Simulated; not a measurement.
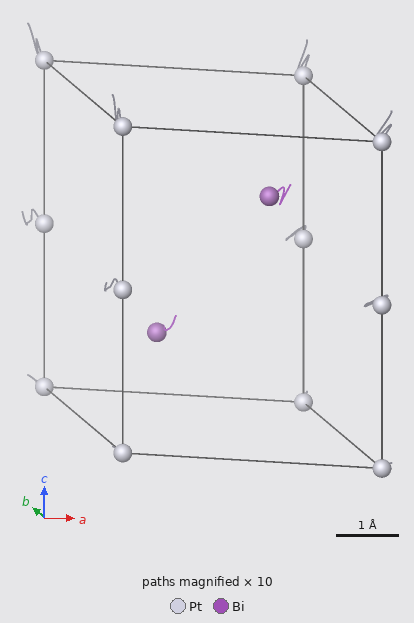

First-principles dynamics of a 4-atom cell of BiPt (set up in P6_3/mmc), 60 fs long. Lines trace each atom's path, in the colour of its element; spheres stand at the starting positions. The excursions are magnified 10 times. Seen slightly off an axis in the simulation cell.

Method: DFT, PAW plane waves, PBE. Settings: plane-wave cutoff 420 eV; k-point mesh 4 × 4 × 3; Fermi-Dirac smearing 0.1 eV; Langevin thermostat and barostat (NPT); set temperature 100 K; time step 1 fs; target pressure 10 GPa.

**Describe the motion.**

In the second half of the run the atoms are, in the root-mean-square, this far from where they began (common drift taken out): Bi 0.03 Å, Pt 0.02 Å. The run lasts only 60 fs, too short to tell vibration from diffusion.

Limits of the set-up: the k-point mesh is coarse for a cell with partly filled bands.

The run behind this (4 atoms in its input) took 3 min (wall time) on 2 threads of Arm Neoverse V2. The host was shared, so the time is rough. The program was a development build.
